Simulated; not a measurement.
System: HfMo$_{2}$O$_{8}$.

Input

```
crystal:
  lattice:
    - [5.737713, -4.045052, 0.0]
    - [5.737713, 4.045052, 0.0]
    - [-4.040104, 0.0, 6.38879]
  atoms:
    - { symbol: Hf, position: [0.020498, 0.979502, 0.25] }
    - { symbol: Hf, position: [0.979502, 0.020498, 0.75] }
    - { symbol: Mo, position: [0.937613, 0.49309, 0.258201] }
    - { symbol: Mo, position: [0.49309, 0.937613, 0.758201] }
    - { symbol: Mo, position: [0.062387, 0.50691, 0.741799] }
    - { symbol: Mo, position: [0.50691, 0.062387, 0.241799] }
    - { symbol: O, position: [0.947485, 0.344677, 0.787798] }
    - { symbol: O, position: [0.995997, 0.313671, 0.437736] }
    - { symbol: O, position: [0.344677, 0.947485, 0.287798] }
    - { symbol: O, position: [0.583949, 0.666723, 0.665389] }
    - { symbol: O, position: [0.204037, 0.980158, 0.577712] }
    - { symbol: O, position: [0.655323, 0.052515, 0.712202] }
    - { symbol: O, position: [0.795963, 0.019842, 0.422288] }
    - { symbol: O, position: [0.019842, 0.795963, 0.922288] }
    - { symbol: O, position: [0.666723, 0.583949, 0.165389] }
    - { symbol: O, position: [0.052515, 0.655323, 0.212202] }
    - { symbol: O, position: [0.980158, 0.204037, 0.077712] }
    - { symbol: O, position: [0.686329, 0.004003, 0.062264] }
    - { symbol: O, position: [0.004003, 0.686329, 0.562264] }
    - { symbol: O, position: [0.333277, 0.416051, 0.834611] }
    - { symbol: O, position: [0.416051, 0.333277, 0.334611] }
    - { symbol: O, position: [0.313671, 0.995997, 0.937736] }
kpoints:
  mp_grid: { grid: [4, 4, 3] }
scf:
  occupations: { method: fermi_dirac, width: 0.02 }
hamiltonian:
  xc: pbe
  pseudopotentials: { kind: paw }
output:
  forces: true
  stress: true
  populations: true
  efg:
    quadrupole_moments_barn: { Hf: 3.365, Mo: -0.022, O: -0.02558 }
    contact_densities: true
  write_density: true
  write_potential: true
  elf: true
  volumetric_format: npy
```

Launched as:

```sh
dft run input.yaml --threads 1 --pin off --max-ram 2560MiB --backend cpu --events-out ev --progress --plain --runs-dir out
```

Below, planes, directions and counts refer to the conventional cell (a = 11.48 Å, b = 8.09 Å, c = 7.56 Å, α = 90.00°, β = 122.31°, γ = 90.00°).

Space group C2/c; a structure from a database of computed crystals, not necessarily the ambient phase; not relaxed (largest force 1.1 eV/Å); computed pressure about −4 GPa in this cell; computed without spin polarisation.

The calculation used DFT, PBE, plane-wave PAW, default files, scalar-relativistic.

Predict the valence pseudo-density and electron localisation function between the atoms.

Mo–O (1.71 Å): ρ is about 1.9 e/Å³ halfway; the ELF peaks at about 0.75 in the valence shell of O, 0.5 Å from its nucleus, and drops to about 0.40 between the two atoms.
Hf–O (2.11 Å): ρ is about 0.69 e/Å³ halfway; the ELF peaks at about 0.85 in the valence shell of O, 0.6 Å from its nucleus, and drops to about 0.15 between the two atoms (no shared electron pair shows on this line).
Mo–O (1.81 Å): ρ at the midpoint is about 1.4 e/Å³; the ELF peaks at about 0.80 in the valence shell of O, 0.5 Å from its nucleus, and drops to about 0.30 between the two atoms.
Hf–O (2.33 Å): ρ at the midpoint is about 0.39 e/Å³; the ELF peaks at about 0.85 in the valence shell of O, 0.7 Å from its nucleus, and drops to about 0.10 between the two atoms (no localised pair shows between them).

Does the calculation make it a metal, or give it a gap?

It is gapped, with a Kohn–Sham gap of 2.7 eV on the k-point mesh, an upper bound to the gap of this method.

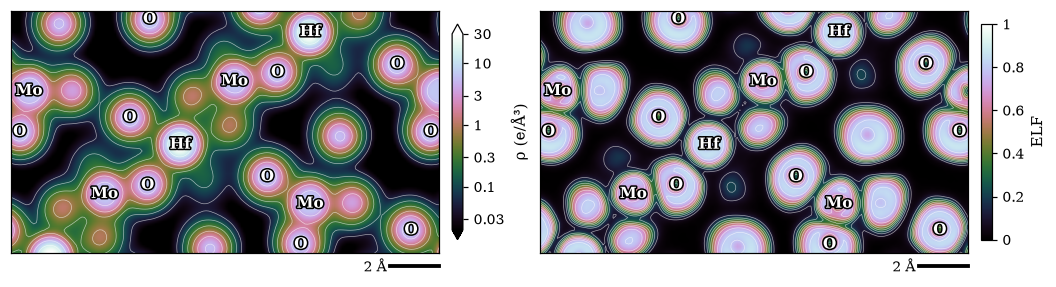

Computed valence pseudo-density and electron localisation function on the (111) plane of the conventional cell, in this order. Atoms just off the plane (O, 0.3 Å away) can leave unmarked features too.

In a PAW calculation such maps are meaningful between the atoms, not at the nuclei.

Time and hardware: the run behind this (22 atoms in its input) took 68 s on one thread of Arm Neoverse V2. The host was shared, so the time is rough. The program was a development build.
